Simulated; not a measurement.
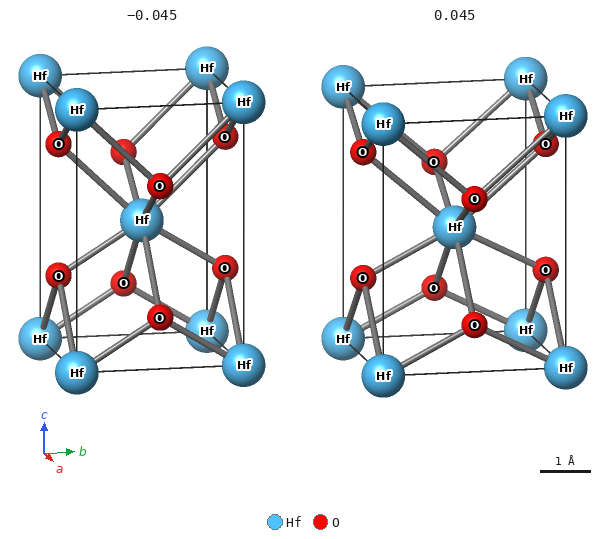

A crystal of HfO$_{2}$ (set up in P4_2/nmc), under biaxial strain in the a–b plane (c and atoms relaxed), with energies (extrapolated to zero smearing) counted from the relaxed crystal, which is the row at zero. The picture shows the first and the last member. The picture is a ball-and-stick view of the cell of the calculation, seen slightly off an axis.

Computed with an electronic-structure code: DFT PBE, scalar-relativistic, plane waves, PAW. Settings: plane-wave cutoff 420 eV; k-point mesh 6 × 6 × 4; occupations gaussian; smearing width 0.02 eV; no spin polarisation; force threshold 0.008 eV/Å.

| strain | energy (meV/atom) | a (Å) | c (Å) | band gap (eV) |
| --- | --- | --- | --- | --- |
| −0.045 | 85.19 | 3.442 | 5.415 | 4.66 |
| −0.03 | 37.10 | 3.496 | 5.353 | 4.69 |
| −0.015 | 9.03 | 3.550 | 5.304 | 4.69 |
| 0.0 | 0.00 | 3.604 | 5.264 | 4.67 |
| 0.015 | ? | ? | ? | ? |
| 0.03 | 33.51 | 3.712 | 5.206 | 4.11 |
| 0.045 | 73.43 | 3.766 | 5.186 | 3.82 |

Q: Estimate the missing row from the others, and compare with the calculation.

A: A parabola through three neighbouring rows (−0.015, 0.0, 0.03) gives, with Lagrange weights, (−0.3333)(9.03) + (1.0000)(0.00) + (0.3333)(33.51) = 8.16 meV/atom. The calculation gives 8.55 meV/atom (a = 3.658 Å, c = 5.232 Å). The estimate is 0.39 meV/atom too low. For the gap a parabola through the rows −0.015, 0.0, 0.03 gives 4.48 eV, and the calculation 4.41 eV (semilocal gaps, lower than measured ones as a rule). From the first member to the last: Hf–Hf 3.442 → 3.766 Å, Hf–O 2.384 → 2.491 Å, Hf–O 2.020 → 2.115 Å.

The whole series:

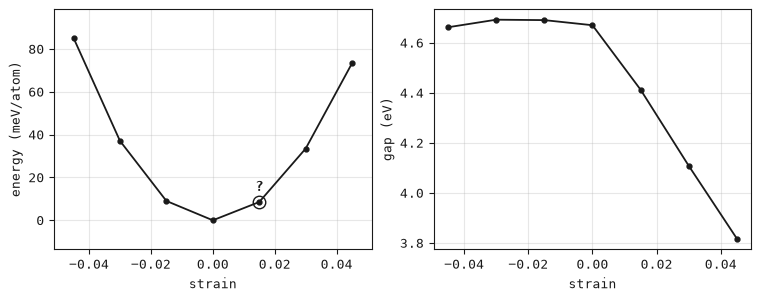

Each member starts from this one structure; whether another phase lies lower wasn't checked.

Wall time of the runs with 6 atoms in the input, where recorded: PBE single point, 5.1 s; PBE cell relaxation (6 runs), 21 to 66 s each. They ran on one thread of Arm Neoverse V2. Launch command: `dft run input.yaml --threads 1 --pin off --max-ram 2560MiB --backend cpu --events-out ev --progress --plain --runs-dir out`. The times give a sense of scale, and aren't a controlled comparison. The hosts were shared, and the program was a development build.
